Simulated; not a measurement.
## Geometry relaxation of Ga₁₂H₂CN₁₂O₂ (part 1 of 4)

The run: geometry relaxation of Ga₁₂H₂CN₁₂O₂ (slab, 29 atoms in the cell). Method and program: DFT PBE+D3(BJ), scalar-relativistic, plane waves, PAW, no spin polarisation.

The structure derives from an entry of the Crystallography Open Database. The input holds or restrains some coordinates. It belongs to a series of runs on one base structure; here: 1 HCOOH a cell, inverted, over a hollow N-Ga-N site. Figures and captions count atoms from 1; the log counts them from 0 in places.

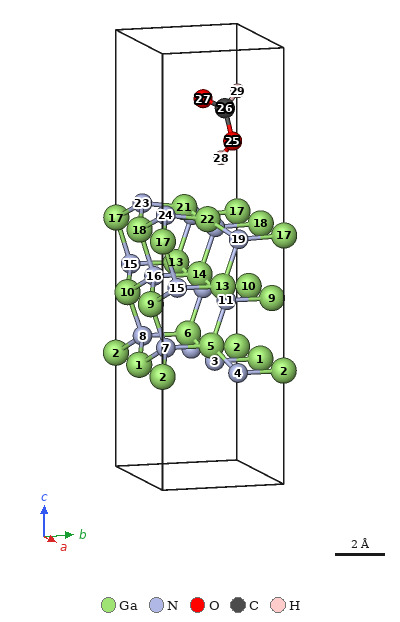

**Figure 1.** The structure as given in the input (ball-and-stick view of the cell of the calculation, with the vacuum cut short, seen slightly off an axis; atoms are numbered from 1 in the order of the input). An atom can appear more than once, as a periodic image.

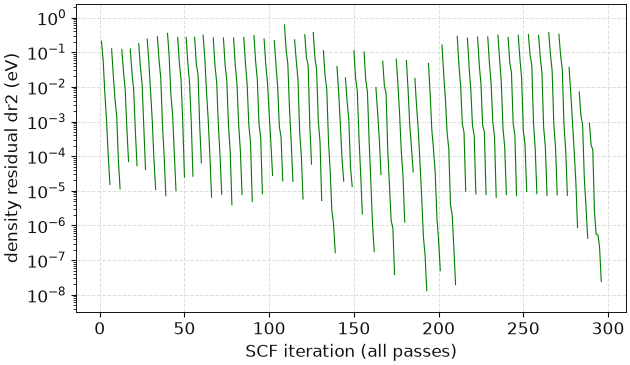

**Figure 2.** Convergence of the self-consistent field: density residual dr2 against the SCF iteration. The dotted lines part the SCF passes of the relaxation: geometry steps, rejected trials and re-solves on a re-selected basis. The 50 passes take 3 to 9 iterations each, 296 in all.

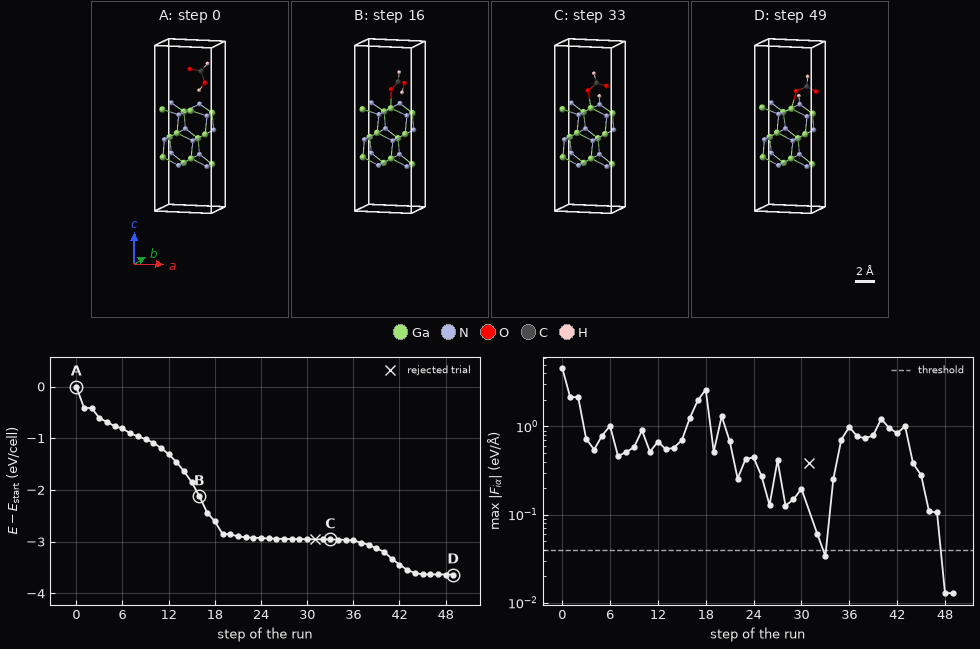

**Figure 3.** Frames of the restrained relaxation (ball-and-stick view of the cell of the calculation, with the vacuum cut short (origin shifted), seen slightly off an axis) above the curves, on which the letters mark them (the first geometry is step 0 here and step 1 in the log).

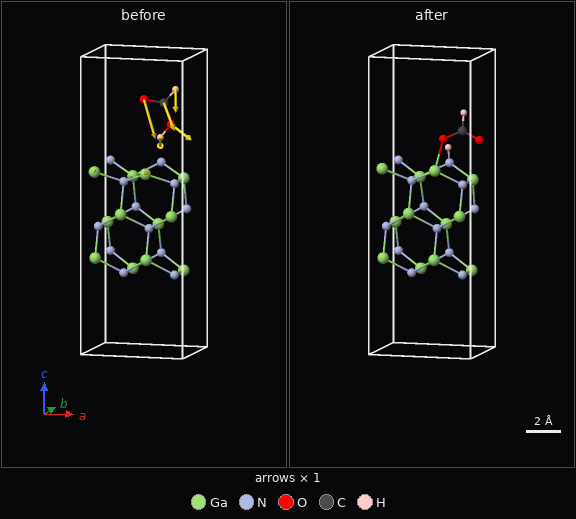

**Figure 4.** Before (left) and after (right) the restrained relaxation, at one scale (ball-and-stick view of the cell of the calculation, with the vacuum cut short (origin shifted), seen slightly off an axis). The yellow arrows give the displacements, at true length. O27 moves most: 2.49 Å. By element the largest moves are O 2.49 Å, H 1.99 Å, C 1.90 Å, Ga 0.25 Å, N 0.07 Å. The cell stays as it was. Among the contacts that change: O25–H28 1.013 → 3.772 Å, Ga21–O27 4.518 → 1.993 Å, Ga22–O25 3.921 → 2.032 Å, N23–H28 2.743 → 1.025 Å. New near contacts form: Ga21–O27 (4.52 → 1.99 Å), Ga22–O25 (3.92 → 2.03 Å), N23–H28 (2.74 → 1.03 Å). Near contacts open: O25–H28 (1.01 → 3.77 Å). Among the angles that change: O25–C26–O27 120.3° → 129.7°, N19–Ga21–N23 118.5° → 109.4°, Ga14–N20–Ga21 99.5° → 108.2°. Over 49 geometry steps the energy falls by 3.635 eV per cell of the calculation. The largest force component left free by the constraints goes from 4.6 to 0.013 eV/Å. The line search rejected the trial step at point 31 (counted from 0) and went back. (Atoms are counted from 1 in the order of the input.)

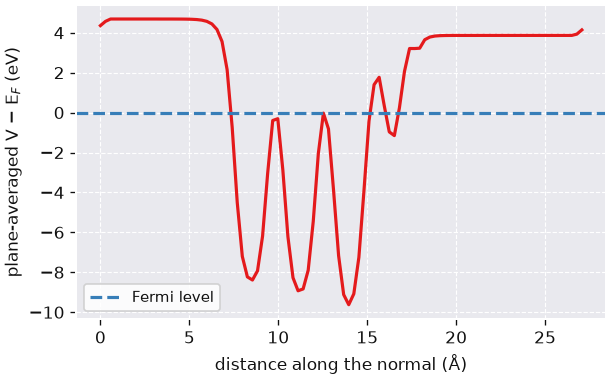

**Figure 5.** Plane average of the electrostatic potential energy of an electron across the cell, from the Fermi level. The vacuum level lies 3.87 eV above the Fermi level on the upper side and 4.69 eV on the lower.

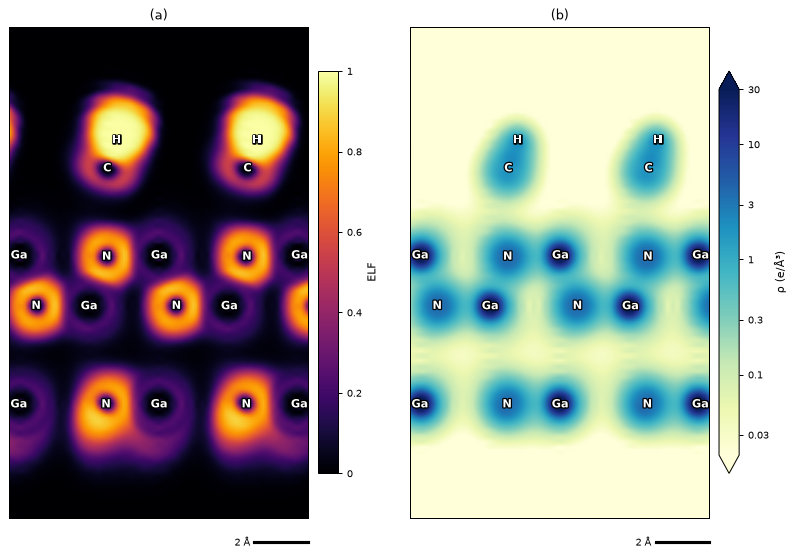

**Figure 6.** (a) ELF; (b) valence charge density (pseudo) on the (100) plane of the calculation cell, a cut from vacuum to vacuum. The section cuts through Ga, N, C and H sites. Ga–N (1.95 Å): ρ is about 0.74 e/Å³ halfway; the ELF is about 0.45 at the midpoint. The density dies away to nearly zero in the vacuum. In a PAW calculation such maps are meaningful between the atoms, not at the nuclei.

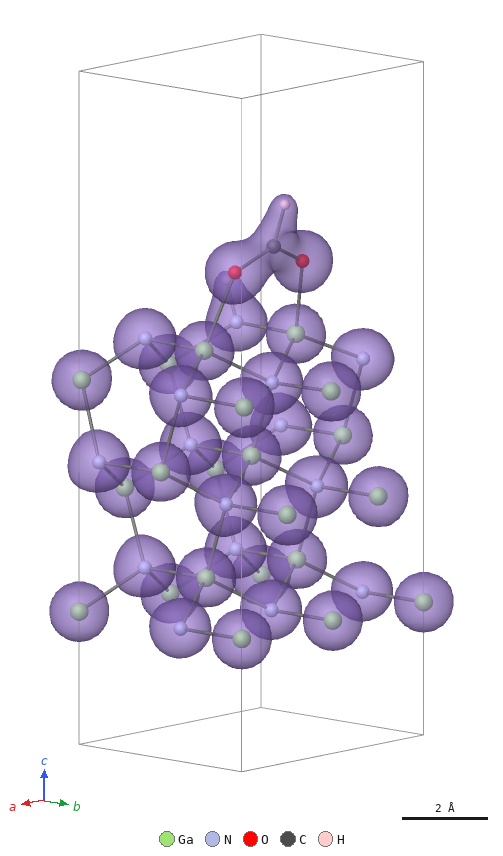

**Figure 7.** Isosurface of the valence pseudo-density at 1 e/Å³ (purple), seen at an oblique angle. Sticks mark near contacts. At this value the density breaks into separate islands; it holds about 70 % of the electrons treated as valence (semicore included). It is pinched off along the Ga–N (1.86 Å) contacts. On the grid the lowest density along these lines, outside the cores, is 2.2 e/Å³ (N–H, 1.03 Å), 1.9 e/Å³ (C–H, 1.11 Å), 2.8 e/Å³ (C–O, 1.26 Å) and 0.85 e/Å³ (Ga–N, 1.86 Å).

The input and output of the run follow.

Input
```yaml
crystal:
  lattice:
    - [6.3931260417, 0.0, 0.0]
    - [0.0, 5.2085710379, 0.0]
    - [0.0, 0.0, 27.354477822]
  atoms:
    - { symbol: Ga, position: [0.5, 0.000811033, 0.2924566885] }
    - { symbol: Ga, position: [0.0, 0.000811033, 0.2924566885] }
    - { symbol: "N", position: [0.5, 0.624188967, 0.2924566885] }
    - { symbol: "N", position: [0.0, 0.624188967, 0.2924566885] }
    - { symbol: Ga, position: [0.75, 0.500811033, 0.3261904072] }
    - { symbol: Ga, position: [0.25, 0.500811033, 0.3261904072] }
    - { symbol: "N", position: [0.75, 0.124188967, 0.3261904072] }
    - { symbol: "N", position: [0.25, 0.124188967, 0.3261904072] }
    - { symbol: Ga, position: [0.75, 0.000811033, 0.3936578446] }
    - { symbol: Ga, position: [0.25, 0.000811033, 0.3936578446] }
    - { symbol: "N", position: [0.75, 0.624188967, 0.3936578446] }
    - { symbol: "N", position: [0.25, 0.624188967, 0.3936578446] }
    - { symbol: Ga, position: [0.0, 0.4985576257, 0.4254271603] }
    - { symbol: Ga, position: [0.5, 0.4985576257, 0.4254271603] }
    - { symbol: "N", position: [0.0, 0.1230416531, 0.4264580516] }
    - { symbol: "N", position: [0.5, 0.1230416531, 0.4264580516] }
    - { symbol: Ga, position: [0.0, 0.0043178379, 0.4979274867] }
    - { symbol: Ga, position: [0.5, 0.0043178379, 0.4979274867] }
    - { symbol: "N", position: [0.0, 0.6288801647, 0.4955669975] }
    - { symbol: "N", position: [0.5, 0.6288801647, 0.4955669975] }
    - { symbol: Ga, position: [0.25, 0.4696438568, 0.5184868756] }
    - { symbol: Ga, position: [0.75, 0.4696438568, 0.5184868756] }
    - { symbol: "N", position: [0.25, 0.1227596383, 0.5277986355] }
    - { symbol: "N", position: [0.75, 0.1227596383, 0.5277986355] }
    - { symbol: O, position: [0.4236110128, 0.8017885978, 0.6220757047] }
    - { symbol: C, position: [0.3631236199, 0.7606869229, 0.6702615999] }
    - { symbol: O, position: [0.1944928332, 0.6460723061, 0.6796640824] }
    - { symbol: H, position: [0.3333333333, 0.7404278866, 0.5939669613] }
    - { symbol: H, position: [0.4614545695, 0.8275007125, 0.6998033811] }
basis:
  ecutwfc: 420
kpoints:
  mp_grid: { grid: [3, 3, 1] }
hamiltonian:
  xc: pbe
  dispersion: d3bj
scf:
  occupations: { method: gaussian, width: 0.05 }
output:
  forces: true
  eigenvalues: true
  write_density: true
  write_potential: true
  elf: true
  volumetric_format: npy
relax:
  adjacent_minimum: "off"
  f_tol: 0.04
  max_steps: 100
  constraints: [{ sites: [0, 1, 2, 3, 4, 5, 6, 7, 8, 9, 10, 11] }]
efield:
  axis: 3
  dipole_correction: true
  ramp_width: 0.04
```

Launched with:
```bash
dft run input.yaml --threads 4 --pin off --max-ram 10240MiB --backend cpu --events-out ev --progress --plain --runs-dir out
```

Log
```
Engine: dft, x86_64-unknown-linux-gnu
Pseudopotentials: kind: paw
Pseudopotential: Ga, paw, valence charge 13, recommended cutoff 420 eV (normal), Ga.paw
Pseudopotential: N, paw, valence charge 5, recommended cutoff 420 eV (normal), N.paw
Pseudopotential: O, paw, valence charge 6, recommended cutoff 420 eV (normal), O.paw
Pseudopotential: C, paw, valence charge 4, recommended cutoff 420 eV (normal), C.paw
Pseudopotential: H, paw, valence charge 1, recommended cutoff 420 eV (normal), H.paw
Functional definition: PBE
  parameter kappa = 0.804
  parameter beta = 0.06672455060314922
  exchange = pbe_x(kappa = kappa, mu = beta*pi^2/3)
  correlation = pbe_c(beta = beta)
Crystal: 29 atoms, lattice volume = 910.878 Å³
Basis set: ecut = 420 eV, 17851 PW (Γ), exchange–correlation on 90×72×384 points (8 copies of the dense FFT grid, shifted against one another)
Bands: 146, of which v1, the nominal top of the filled ones, is band 117 counted from 1 (116 counted from 0)
Symmetry: 1 space group operations
Space group: P1 (ITA 1), of the structure as read, at distance tolerance 9.7e-5 Å
k-points: 5 of 9 (time reversal used)
Non-local potential: Ga, projectors of the file, l = 0: 2, l = 1: 2, l = 2: 3, l = 3: 1
Non-local potential: N, projectors of the file, l = 0: 2, l = 1: 2, l = 2: 1
Non-local potential: O, projectors of the file, l = 0: 2, l = 1: 2, l = 2: 1
Non-local potential: C, projectors of the file, l = 0: 2, l = 1: 2, l = 2: 1
Non-local potential: H, projectors of the file, l = 0: 2, l = 1: 1
PAW form: soft (Blöchl's): semilocal exchange-correlation on the pseudo side does not see the compensation charge
PAW one-centre angular grid: Ga, 590 points (default); XC on 64 Gauss nodes
PAW one-centre angular grid: N, 110 points (default); XC on 64 Gauss nodes
PAW one-centre angular grid: O, 110 points (default); XC on 64 Gauss nodes
PAW one-centre angular grid: C, 110 points (default); XC on 64 Gauss nodes
PAW one-centre angular grid: H, 110 points (default); XC on 64 Gauss nodes
Initial density: superposition of atomic densities (neutral atoms: chi_scale 0, normalization atom), corrected by the library's trained network
Initial wavefunctions: pseudopotential atomic-orbital guess
Functional: x = pbe(κ = 0.804, μ = 0.2195149727645171), c = pbe(β = 0.06672455060314922)
SCF iter   1: F=—  HF=-51428.304264 eV  |F-HF|=—  |Δ(HF+E_count)|=         —  Δρ=3.20e-3  dr2=2.08e-1  ethr=1.77e-3  p=-0.123 e·Å  D=-2.44e-2 V/Å  ΔV_dip=0.67 eV  dr2_dipole=2.66e-3  V_vac-E_F(+/−)=5.21/4.54 eV  ⟨swp⟩=7.0  Hψ=2999  notcnv=0  defer=86
efield: sawtooth ramp at fractional position 0.9761 (placed from the atoms, in the widest stretch of the axis that holds none; the zero of the levels goes with the place), width 0.0400; the density the first Hamiltonian is built on has a dipole p = -0.123 e·Å; the dipole correction subtracts the counter field D = -2.44e-2 V/Å, which shifts the + side's vacuum level by +0.67 eV against the − side's; the planar-averaged density in the ramp window peaks in size at 1.6e-5 e/Å³
preconditioner: auto → Resta (q_TF=auto, 2.175 Å⁻¹)  ε∞=2.5  [insulator: Δε(μ)=0.642 eV  Ē_g=15.532 eV  σ=0.050 eV  W_gap=1.00  n_scr=152 (ndim 8)  ℏωp=18.8 eV  f_vac=0.607  D(μ)=0.00/eV (n_scr^D=0)  ε∞_Penn≈2.5  vacuum switching on, ρ_ref=1.7e-2 e/Å³]
SCF iter   2: F=—  HF=-51428.281511 eV  |F-HF|=—  |Δ(HF+E_count)|=   2.28e-2  Δρ=2.89e-3  dr2=6.03e-2  ethr=8.87e-5  p=-0.174 e·Å  D=-3.45e-2 V/Å  ΔV_dip=0.94 eV  dr2_dipole=2.75e-4  V_vac-E_F(+/−)=5.64/4.70 eV  ⟨swp⟩=2.8  Hψ=1449  notcnv=0  defer=125
SCF iter   3: F=—  HF=-51428.272450 eV  |F-HF|=—  |Δ(HF+E_count)|=   9.06e-3  Δρ=7.76e-4  dr2=6.59e-3  ethr=2.58e-5  p=-0.162 e·Å  D=-3.21e-2 V/Å  ΔV_dip=0.88 eV  dr2_dipole=1.14e-4  V_vac-E_F(+/−)=5.57/4.69 eV  ⟨swp⟩=3.0  Hψ=1204  notcnv=0  defer=125
SCF iter   4: F=—  HF=-51428.273327 eV  |F-HF|=—  |Δ(HF+E_count)|=   8.77e-4  Δρ=3.83e-4  dr2=1.13e-3  ethr=2.82e-6  p=-0.172 e·Å  D=-3.42e-2 V/Å  ΔV_dip=0.93 eV  dr2_dipole=2.28e-5  V_vac-E_F(+/−)=5.63/4.70 eV  ⟨swp⟩=2.0  Hψ=1397  notcnv=0  defer=125
SCF iter   5: F=—  HF=-51428.273669 eV  |F-HF|=—  |Δ(HF+E_count)|=   3.42e-4  Δρ=1.03e-4  dr2=1.07e-4  ethr=4.81e-7  p=-0.169 e·Å  D=-3.36e-2 V/Å  ΔV_dip=0.92 eV  dr2_dipole=7.85e-6  V_vac-E_F(+/−)=5.64/4.72 eV  ⟨swp⟩=2.0  Hψ=1237  notcnv=0  defer=125
SCF iter   6: F=-51428.273710 eV  HF=-51428.273705 eV  |F-HF|=5.70e-6  |Δ(HF+E_count)|=   3.60e-5  Δρ=4.21e-5  dr2=1.53e-5  ethr=1.71e-8  p=-0.171 e·Å  D=-3.40e-2 V/Å  ΔV_dip=0.93 eV  dr2_dipole=7.92e-7  V_vac-E_F(+/−)=5.65/4.72 eV  ⟨swp⟩=26.8  Hψ=8435  notcnv=0
SCF 1 converged in 6 iterations: F = -51428.273710 eV  dr2 = 1.53e-5
  greatest PAW one-centre occupation: 0.996 electrons in one spin orbital (limit 2), on the Ga atom at site 16 (counted from 0), in its partial waves of l = 2
relax step   1: F+E_penalty+E_count = -51428.27371042 eV  Δ(F+E_penalty+E_count) = +0.000e0 eV  max|allowed force component| = 4.638e0 eV/Å  Δτ_max = 0.0000 Å  (6 SCF iters, dr2 threshold 4.00e-5 eV, accepted)
Initial density: handed on by an earlier stage of this run
Initial wavefunctions: those handed on with the density
iter 1 solved again at ethr=5.26e-5 eV; its pass at ethr=3.10e-3 eV (dr2=1.23e-1 eV) is discarded
SCF iter   1: F=—  HF=-51428.697556 eV  |F-HF|=—  |Δ(HF+E_count)|=         —  Δρ=6.16e-3  dr2=1.25e-1  ethr=5.26e-5  p=-0.171 e·Å  D=-3.40e-2 V/Å  ΔV_dip=0.93 eV  dr2_dipole=2.64e-6  V_vac-E_F(+/−)=5.64/4.71 eV  ⟨swp⟩=1.6  Hψ=2610  notcnv=0  defer=105
efield: sawtooth ramp at fractional position 0.9761 (handed on by an earlier solve), width 0.0400; the density the first Hamiltonian is built on has a dipole p = -0.171 e·Å; the dipole correction subtracts the counter field D = -3.40e-2 V/Å, which shifts the + side's vacuum level by +0.93 eV against the − side's; the planar-averaged density in the ramp window peaks in size at 7.3e-6 e/Å³
preconditioner: auto → Resta (q_TF=auto, 2.175 Å⁻¹)  ε∞=2.4  [insulator: Δε(μ)=0.707 eV  Ē_g=15.647 eV  σ=0.050 eV  W_gap=1.00  n_scr=152 (ndim 8)  ℏωp=18.8 eV  f_vac=0.608  D(μ)=0.00/eV (n_scr^D=0)  ε∞_Penn≈2.4  vacuum switching on, ρ_ref=1.8e-2 e/Å³]
SCF iter   2: F=—  HF=-51428.680420 eV  |F-HF|=—  |Δ(HF+E_count)|=   1.71e-2  Δρ=2.83e-3  dr2=2.11e-2  ethr=5.26e-5  p=-0.180 e·Å  D=-3.58e-2 V/Å  ΔV_dip=0.98 eV  dr2_dipole=1.24e-5  V_vac-E_F(+/−)=5.70/4.72 eV  ⟨swp⟩=3.0  Hψ=1212  notcnv=0  defer=105
SCF iter   3: F=—  HF=-51428.683557 eV  |F-HF|=—  |Δ(HF+E_count)|=   3.14e-3  Δρ=8.69e-4  dr2=4.41e-3  ethr=9.00e-6  p=-0.172 e·Å  D=-3.41e-2 V/Å  ΔV_dip=0.93 eV  dr2_dipole=3.92e-7  V_vac-E_F(+/−)=5.65/4.72 eV  ⟨swp⟩=3.0  Hψ=1211  notcnv=0  defer=105
SCF iter   4: F=—  HF=-51428.683478 eV  |F-HF|=—  |Δ(HF+E_count)|=   7.90e-5  Δρ=4.44e-4  dr2=1.47e-3  ethr=1.89e-6  p=-0.173 e·Å  D=-3.45e-2 V/Å  ΔV_dip=0.94 eV  dr2_dipole=5.96e-6  V_vac-E_F(+/−)=5.66/4.72 eV  ⟨swp⟩=3.0  Hψ=1517  notcnv=0  defer=118
SCF iter   5: F=—  HF=-51428.683307 eV  |F-HF|=—  |Δ(HF+E_count)|=   1.71e-4  Δρ=1.05e-4  dr2=7.60e-5  ethr=6.30e-7  p=-0.171 e·Å  D=-3.41e-2 V/Å  ΔV_dip=0.93 eV  dr2_dipole=6.88e-9  V_vac-E_F(+/−)=5.65/4.72 eV  ⟨swp⟩=3.0  Hψ=1180  notcnv=0  defer=118
SCF iter   6: F=-51428.683320 eV  HF=-51428.683321 eV  |F-HF|=8.63e-7  |Δ(HF+E_count)|=   1.38e-5  Δρ=3.87e-5  dr2=1.14e-5  ethr=3.25e-8  p=-0.171 e·Å  D=-3.41e-2 V/Å  ΔV_dip=0.93 eV  dr2_dipole=2.88e-8  V_vac-E_F(+/−)=5.65/4.72 eV  ⟨swp⟩=25.0  Hψ=8832  notcnv=0
SCF 2 converged in 6 iterations: F = -51428.683320 eV  dr2 = 1.14e-5
[... from here on the iterations of each SCF are left out, up to the last one ...]
relax step   2: F+E_penalty+E_count = -51428.68332028 eV  Δ(F+E_penalty+E_count) = -4.096e-1 eV  max|allowed force component| = 2.146e0 eV/Å  Δτ_max = 0.1938 Å  (6 SCF iters, dr2 threshold 1.00e-4 eV, accepted)
[... from here on the SCF iterations and repeated set-up lines of each step are left out, up to the last step ...]
SCF 3 converged in 5 iterations: F = -51428.690233 eV  dr2 = 6.96e-5
relax step   3: F+E_penalty+E_count = -51428.69023335 eV  Δ(F+E_penalty+E_count) = -6.913e-3 eV  max|allowed force component| = 2.161e0 eV/Å  Δτ_max = 0.1941 Å  (5 SCF iters, dr2 threshold 1.00e-4 eV, accepted)
SCF 4 converged in 5 iterations: F = -51428.882842 eV  dr2 = 5.31e-5
relax step   4: F+E_penalty+E_count = -51428.88284224 eV  Δ(F+E_penalty+E_count) = -1.926e-1 eV  max|allowed force component| = 7.252e-1 eV/Å  Δτ_max = 0.1939 Å  (5 SCF iters, dr2 threshold 1.00e-4 eV, accepted)
SCF 5 converged in 5 iterations: F = -51428.959879 eV  dr2 = 4.13e-5
relax step   5: F+E_penalty+E_count = -51428.95987939 eV  Δ(F+E_penalty+E_count) = -7.704e-2 eV  max|allowed force component| = 5.464e-1 eV/Å  Δτ_max = 0.1950 Å  (5 SCF iters, dr2 threshold 5.92e-5 eV, accepted)
SCF 6 converged in 6 iterations: F = -51429.040543 eV  dr2 = 1.10e-5
relax step   6: F+E_penalty+E_count = -51429.04054301 eV  Δ(F+E_penalty+E_count) = -8.066e-2 eV  max|allowed force component| = 7.871e-1 eV/Å  Δτ_max = 0.1949 Å  (6 SCF iters, dr2 threshold 3.36e-5 eV, accepted)
SCF 7 converged in 6 iterations: F = -51429.083071 eV  dr2 = 7.22e-6
```

The PBE+D3(BJ) relaxation behind this (29 atoms in its input) took 21 min of wall time on 4 threads of Intel Xeon Platinum 8259CL (Skylake/Cascade Lake), with a peak memory of 2.9 GiB. The host was shared with other jobs. The program was a development build.
